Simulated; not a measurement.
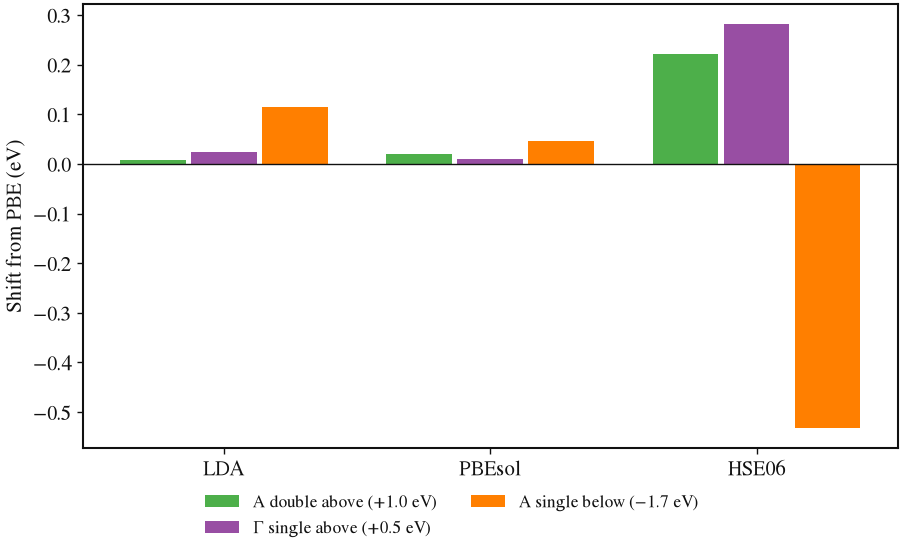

Levels near the Fermi level of TaSi₂, space group P6_222 (No. 180), 9 atoms in the cell (a = 4.780 Å, c = 6.564 Å (hexagonal axes)), a metal, by four methods on one cell, as shifts from PBE. Each level is counted from the Fermi level of its run and named by k point, degeneracy (spin aside) and side; the legend gives its PBE energy.

> Which method departs most from PBE, and how?

HSE06: it moves A double above by +0.22 eV, Γ single above by +0.28 eV and A single below by −0.53 eV. Exact exchange pushes filled levels down from the Fermi level and so widens the occupied bands. At these levels the other methods stay within 0.11 eV of PBE.

| method | A double above (eV) | Γ single above (eV) | A single below (eV) |
| --- | --- | --- | --- |
| LDA | 1.02 | 0.56 | −1.60 |
| PBE | 1.02 | 0.53 | −1.71 |
| PBEsol | 1.03 | 0.54 | −1.67 |
| HSE06 | 1.24 | 0.81 | −2.24 |

Settings. LDA: built-in PAW, 7×7×4 k mesh, 420 eV cutoff, Fermi-Dirac smearing of 0.05 eV. PBE: built-in PAW, 7×7×4 k mesh, 420 eV cutoff, Gaussian smearing of 0.013 eV. PBEsol: built-in PAW, 7×7×4 k mesh, 420 eV cutoff, Fermi-Dirac smearing of 0.05 eV. HSE06: built-in PAW, 4×4×4 k mesh, 420 eV cutoff, Fermi-Dirac smearing of 0.05 eV. No run carries moments or holds spin-orbit coupling.

The cell's inner coordinates are idealised or old. Spin-orbit coupling is left out, which matters for Ta. LDA, PBEsol and HSE06: the PAW data sets were made with another functional. HSE06: the k mesh is coarse, so the values aren't converged, least of all with exact exchange. The meshes or smearings differ, which moves the Fermi levels.

Wall time of the runs with 9 atoms in the input: PBEsol single point, 1.1 s on 4 threads; PBE single point, 3.1 s on 4 threads; LDA band structure, 38 s on 4 threads; HSE06 single point, 79 s on one NVIDIA H100 GPU, with 2 threads. They ran on 2 to 4 threads of various AMD EPYC and Arm Neoverse processors, plus one NVIDIA H100 GPU for one of the runs. This isn't a like-for-like benchmark. The hosts were shared with other jobs. The program was a development build.
